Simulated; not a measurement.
**Energy of MgO along a strain of the cell**

System: MgO (P-6m2, 2 atoms in the cell).
Method: DFT LDA, scalar-relativistic, plane waves, PAW, no spin polarisation.

The 5 runs differ only in the geometry, by a strain of the cell at fixed fractional positions. Against run 3, the strain is εxx = η and εyy = η. The structure derives from a Materials Project entry.

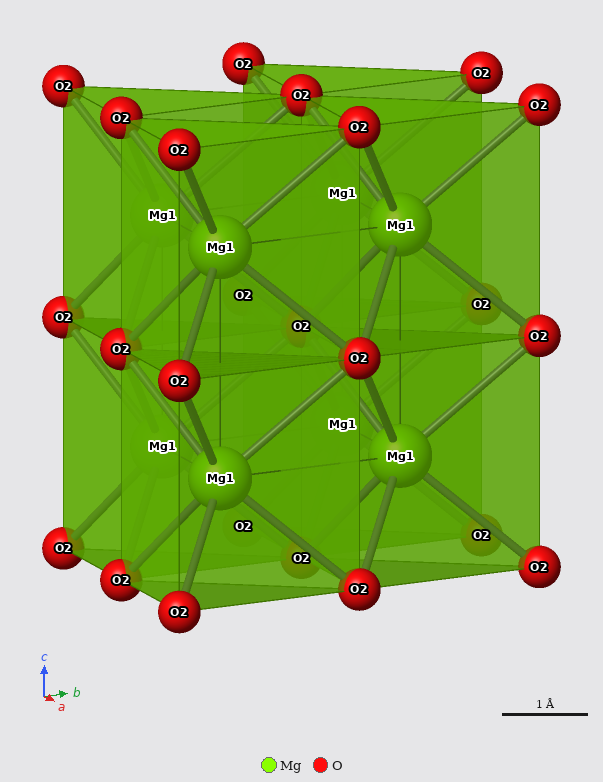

Figure 1. The structure of run 3 (polyhedral view of the cell of the calculation, seen slightly off an axis; polyhedra are completed across the faces of the cell; atoms are numbered from 1 in the order of the input).

**Input of run 3**
```yaml
crystal:
  lattice:
    - [2.9380209034, 0.0, 0.0]
    - [-1.4690104517, 2.5444007392, 0.0]
    - [0.0, 0.0, 2.7600704]
  atoms:
    - { symbol: Mg, position: [0.0, 0.0, 0.0] }
    - { symbol: O, position: [0.3333333333, 0.6666666667, 0.5] }
basis:
  ecutwfc: 420
kpoints:
  mp_grid: { grid: [9, 9, 8] }
hamiltonian:
  xc: lda
scf:
  occupations: { method: gaussian, width: 0.05 }
output:
  forces: true
  stress: true
  eigenvalues: true
```

Run 2 differs from it as follows:
```diff
-    - [2.9380209034, 0.0, 0.0]
-    - [-1.4690104517, 2.5444007392, 0.0]
+    - [2.8939505899, 0.0, 0.0]
+    - [-1.4469752949, 2.5062347281, 0.0]
```

**Results, with one run withheld**

```csv
run,strain parameter η (%),"free energy per atom, from the lowest run given (meV)",pressure (GPa),gap on the mesh (eV)
1,−3.0000,0.00,−6.41,2.84
2,−1.5000,?,?,?
3,0.0000,6.89,−13.20,2.65
4,1.5000,26.64,−15.85,2.53
5,3.0000,55.72,−18.07,2.33
```

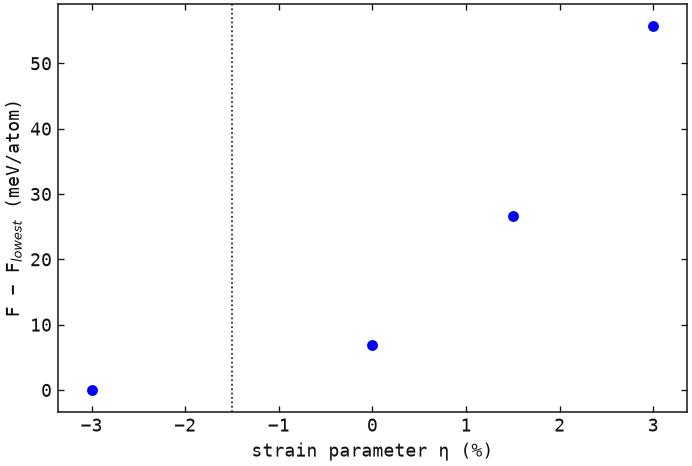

Figure 2. Free energy per atom of the runs given; the dotted line marks run 2.

Estimate the energy of run 2 from the others.

A quadratic polynomial in the coordinate, fitted to the 4 runs given, misses them by at most 0.34 meV per atom. With x = η − 0.3750, it reads F = 10.959 + 11.045 x + 2.3067 x² (meV per atom). At run 2 it gives −1.64 meV per atom, and the run itself gives −2.34. The fit has its minimum at η = −2.0191 %. The gap on the mesh goes, without turning, from 2.84 eV in run 1 to 2.33 eV in run 5; run 2 has 2.75 eV. These are gaps of this functional on this mesh, which can miss the band edges; they aren't the measured gap.

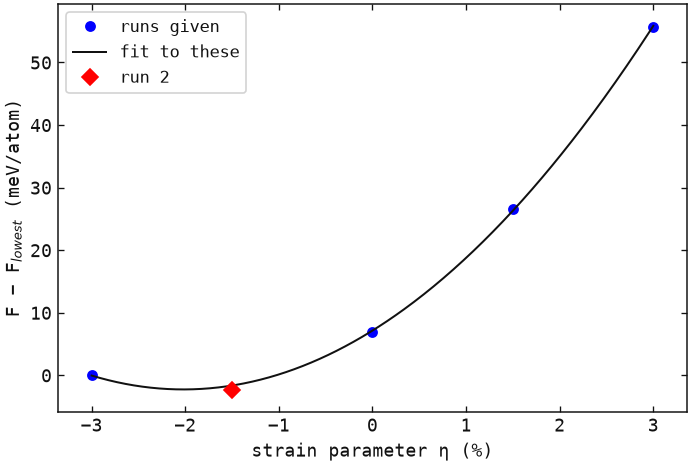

Figure 3. The fit and the withheld run.

**Output, shortened to warnings, some set-up lines, iterations and results (run 2)**
```
Basis set: ecut = 420 eV, 405 PW (Γ)
Symmetry: 12 space group operations
k-points: 60 of 648 (time reversal used)
Initial density: superposition of atomic densities (neutral atoms: chi_scale 0, normalization atom), corrected by the library's trained network
[...]
SCF iter   1: F=—  HF=-2459.290879 eV  |F-HF|=—  |Δ(HF+E_count)|=         —  Δρ=1.76e-2  dr2=5.36e-2  ethr=1.77e-3  ⟨swp⟩=5.7  Hψ=4307  notcnv=0
SCF iter   2: F=—  HF=-2459.274483 eV  |F-HF|=—  |Δ(HF+E_count)|=   1.64e-2  Δρ=5.59e-3  dr2=6.54e-3  ethr=3.35e-4  ⟨swp⟩=2.0  Hψ=1433  notcnv=0
SCF iter   3: F=—  HF=-2459.272393 eV  |F-HF|=—  |Δ(HF+E_count)|=   2.09e-3  Δρ=8.25e-4  dr2=8.91e-5  ethr=4.09e-5  ⟨swp⟩=2.1  Hψ=940  notcnv=0
SCF iter   4: F=—  HF=-2459.272361 eV  |F-HF|=—  |Δ(HF+E_count)|=   3.19e-5  Δρ=6.51e-5  dr2=5.91e-7  ethr=5.57e-7  ⟨swp⟩=2.2  Hψ=919  notcnv=0
SCF iter   5: F=-2459.272361 eV  HF=-2459.272361 eV  |F-HF|=1.54e-8  |Δ(HF+E_count)|=   3.35e-8  Δρ=1.28e-5  dr2=1.05e-8  ethr=3.69e-9  ⟨swp⟩=2.3  Hψ=964  notcnv=0
SCF iter   6: F=-2459.272361 eV  HF=-2459.272361 eV  |F-HF|=1.27e-10  |Δ(HF+E_count)|=   1.66e-8  Δρ=1.23e-6  dr2=2.32e-10  ethr=6.55e-11  ⟨swp⟩=2.5  Hψ=2351  notcnv=0
SCF 1 converged in 6 iterations: F = -2459.272361 eV  dr2 = 2.32e-10
SCF converged after 6 iterations
Free energy (F): -2459.272361 eV
Harris-Foulkes:  -2459.272361 eV  (|F-HF|=1.27e-10)
Internal energy: -2459.272361 eV  (E = F + TS)
E sigma→0 (E₀):  -2459.272361 eV
Fermi energy:    8.997430 eV
--- Per-component energies (eV) ---
  E_band       = -309.218798
  E_kinetic    = 252.953028
  E_local      = -1652.454666  (includes V_loc(G=0)·N_el)
  E_nonlocal   = 145.538692
  E_hartree    = 571.255687
  E_xc         = -103.039761
  E_vxc        = -132.971779  (∫ρ·V_xc dr)
  E_paw        = -418.052106  (= ΣΔE_a)
  E_vpaw       = -64.797733  (= ΣTr[D̂ρ^β])
  E_aug_tail   = 0.002495  (compensation charges beyond the density's cutoff)
  E_ewald      = -1255.723130
  E_core_change = 0.247401  (= ΣΔE_core)
  E_smearing   = -0.000000  (= −TS)
  E_closure    = 0.000000  (closes the sum)
  Σ components = -2459.272361   (vs F -2459.272361, Δ=0.00e0)
--- Forces (eV/Å), atoms counted from 1 ---
  atom   1  Mg     0.00000000    -0.00000000     0.00000000
  atom   2  O     -0.00000000     0.00000000     0.00000000
  max |Σ_I F_I| component: 5.49e-17 eV/Å
--- Stress (GPa, compression-positive) ---
       -1.920091       0.000000       0.000000
        0.000000      -1.920091       0.000000
        0.000000       0.000000     -26.386922
  P = ⅓ Tr σ = -10.0757 GPa (-100.757 kbar)
```

Time and hardware: 5 timed runs behind this (LDA single point; inputs of 2 atoms) needed 1.8 to 2.6 s of wall time each (median 2.1 s), on one thread (processor not recorded). The program was a development build.
